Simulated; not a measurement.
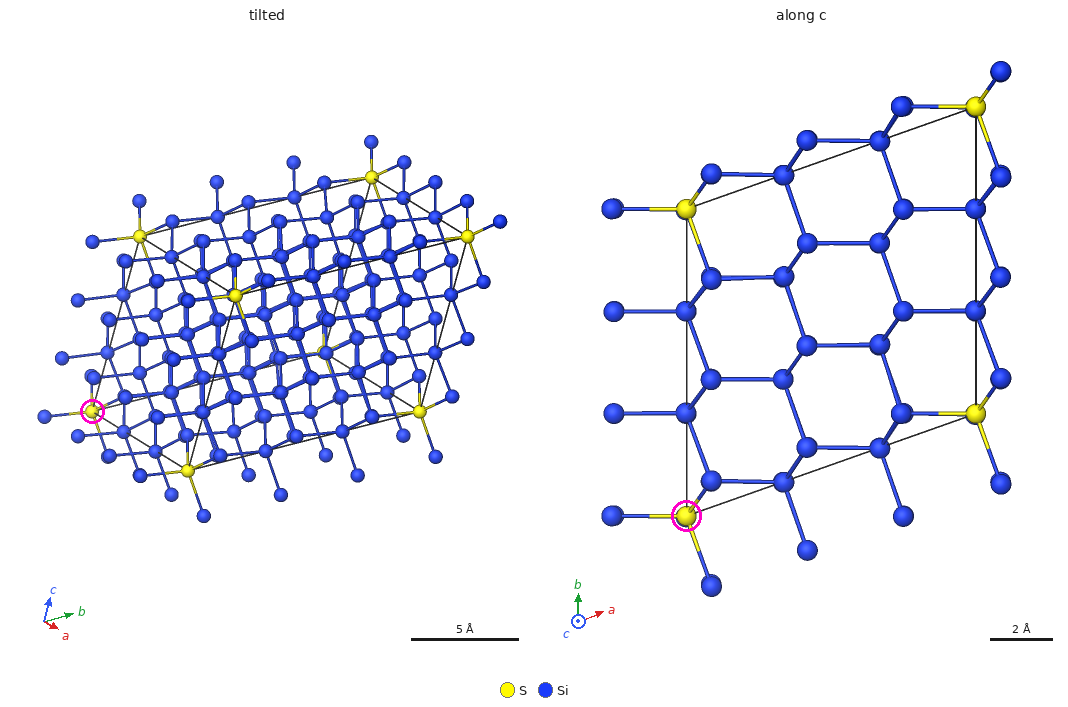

Crystal structure, ball-and-stick style, seen slightly off an axis and along the c axis. The lines enclose the simulation cell; boundary atoms appear with their images. Bonded atoms from the next cells complete the picture.

The lattice constants are a = 11.520 Å, b = 11.520 Å, c = 11.520 Å, α = 60.00°, β = 60.00°, γ = 60.00°.

The composition is Si53S.

> State the lattice type.

Face-centred cubic.

> Name the atom inside the ring and give its neighbours.

It is the only sulfur atom in the cell, bonded to four Si in a tetrahedral arrangement at about 2.4 Å.

> How far does the bonding extend?

The bonds build a three-dimensional framework.

> How many atoms is each element bonded to?

The sticks give these coordination numbers: Si 4.

The structure was taken from a measured structure from the Crystallography Open Database, repeated into a supercell with a point defect put in. The atoms were relaxed in a fixed cell with DFT, PBE, plane-wave PAW, scalar-relativistic, frozen cores.

Run time: the run behind this (54 atoms in its input) needed 79 s of wall time on 4 threads of Intel Xeon Platinum 8259CL (Skylake/Cascade Lake), with a peak memory of 3.6 GiB. The host was shared, so the time is rough. The program was a development build.
